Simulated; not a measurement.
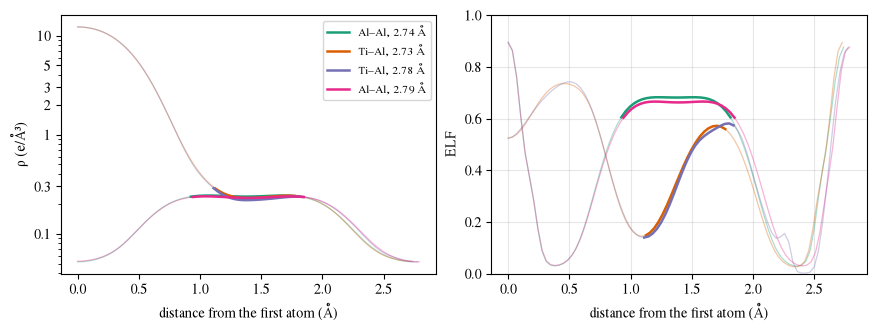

Figure 1: TiAl$_{3}$. Valence pseudo-density and ELF along straight lines between neighbouring atoms. Thin, pale parts lie inside the atomic spheres.

Space group Cmmm; a cell that goes back to a database of computed crystals (as listed there, or changed since), not necessarily the ambient phase; computed without spin polarisation; PAW files of the earlier set (soft_1).

Method: DFT LDA, scalar-relativistic, plane waves, PAW.

Core electrons are frozen (PAW), and the valence fields are smoothed inside the atomic spheres.

The calculation's input:

```
crystal:
  lattice:
    - [-3.9105245017, 0.0, 0.0]
    - [0.0, 3.9105245017, 3.9105245017]
    - [0.0, 3.9105245017, -3.9105245017]
  atoms:
    - { symbol: Ti, position: [0.0, 0.4933001315, 0.4933001315] }
    - { symbol: Ti, position: [0.0, 0.0066998685, 0.0066998685] }
    - { symbol: Al, position: [0.5, 0.75, 0.75] }
    - { symbol: Al, position: [0.5, 0.25, 0.25] }
    - { symbol: Al, position: [0.5, 0.75, 0.25] }
    - { symbol: Al, position: [0.5, 0.25, 0.75] }
    - { symbol: Al, position: [0.0, 0.5045113525, -0.0045113525] }
    - { symbol: Al, position: [0.0, -0.0045113525, 0.5045113525] }
basis:
  ecutwfc: 520.0
kpoints:
  mp_grid: { grid: [10, 8, 8] }
hamiltonian:
  xc: lda
  pseudopotentials: { kind: paw, paw: { folder: soft_1 } }
scf:
  occupations: { method: gaussian, width: 0.15 }
output:
  forces: true
  stress: true
  eigenvalues: true
  write_density: true
  write_potential: true
  elf: true
  volumetric_format: npy
```

Run with:

```sh
dft run input.yaml --threads 4 --pin off --max-ram 8192MiB --backend cpu --events-out ev --progress --plain --runs-dir out
```

Below, planes, directions and counts refer to the conventional cell (a = 7.82 Å, b = 7.82 Å, c = 3.91 Å, α = 90.00°, β = 90.00°, γ = 90.00°).

What can be read from the curves?

Answer. Al–Al (2.74 Å): ρ at the midpoint is about 0.24 e/Å³; the ELF peaks at about 0.70 between the atoms.
Ti–Al (2.73 Å): the density is about 0.23 e/Å³ at the midpoint; the ELF is about 0.35 at the midpoint.
Ti–Al (2.78 Å): ρ at the midpoint is about 0.22 e/Å³; the ELF is about 0.35 at the midpoint.
Al–Al (2.79 Å): the density is about 0.23 e/Å³ at the midpoint; the ELF peaks at about 0.65 between the atoms.

Run time: the LDA single point behind this (8 atoms in its input) took 23 s on 4 threads of Arm Neoverse N1, with a peak memory of 0.74 GiB. The host was shared with other jobs. The program was a development build.
